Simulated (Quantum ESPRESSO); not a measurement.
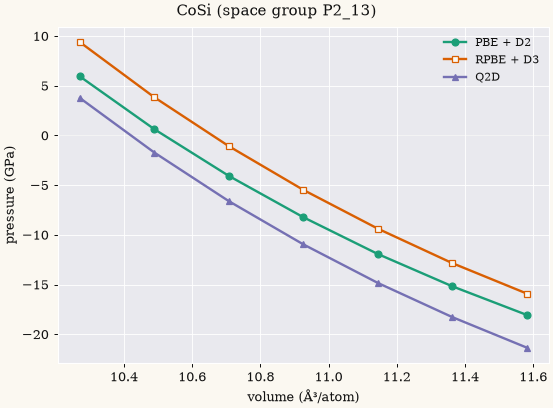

Method: plane-wave DFT, collinear spins; energies at scaled volumes of the given cell, shape and fractions fixed, counted from the fit's minimum, third-order Birch-Murnaghan fit (Quantum ESPRESSO 7.5). All runs: collinear spin.

k mesh 3×3×3; occupations Fermi–Dirac; smearing width 0.05 eV; potentials PseudoDojo 0.4.1 SR PBE standard; wave cutoff 1306 eV; density cutoff 5225 eV.

**Figure.** Pressure against volume, with one curve for each functional, for CoSi (space group P2_13).

The fitted equilibrium volumes, smallest first, are Q2D 10.420, PBE + D2 10.519, RPBE + D3 10.659 Å³/atom. The fitted bulk moduli, smallest first, are RPBE + D3 233.0, PBE + D2 236.5, Q2D 256.4 GPa. For PBE + D2, the pressure falls from 5.94 GPa at volume 10.27 Å³/atom to −18.06 GPa at 11.58 Å³/atom, and changes sign near 10.52 Å³/atom. For RPBE + D3, the pressure falls from 9.39 GPa at volume 10.27 Å³/atom to −15.91 GPa at 11.58 Å³/atom, and changes sign near 10.66 Å³/atom. For Q2D, the pressure falls from 3.77 GPa at volume 10.27 Å³/atom to −21.35 GPa at 11.58 Å³/atom, and changes sign near 10.42 Å³/atom.

Note: coarse k mesh; potentials made for another functional (RPBE + D3, Q2D); the atomic fractions, and in a volume scan the shape, are frozen while scaling, which makes layered, chain and framework solids too stiff.

Wall-clock times with 8 atoms in the input: PBE+D2 single point (7 runs), 1.9 to 2.3 min each; Q2D single point (7 runs), 2 to 2.2 min each; RPBE+D3 single point (7 runs), 1.9 to 2.5 min each; Q2D equation of state, 15 min; PBE+D2 equation of state, 15 min; RPBE+D3 equation of state, 15 min. They ran on one thread of Arm Neoverse V1 or Arm Neoverse V2. This isn't a like-for-like benchmark. The hosts were shared, so the times are rough.
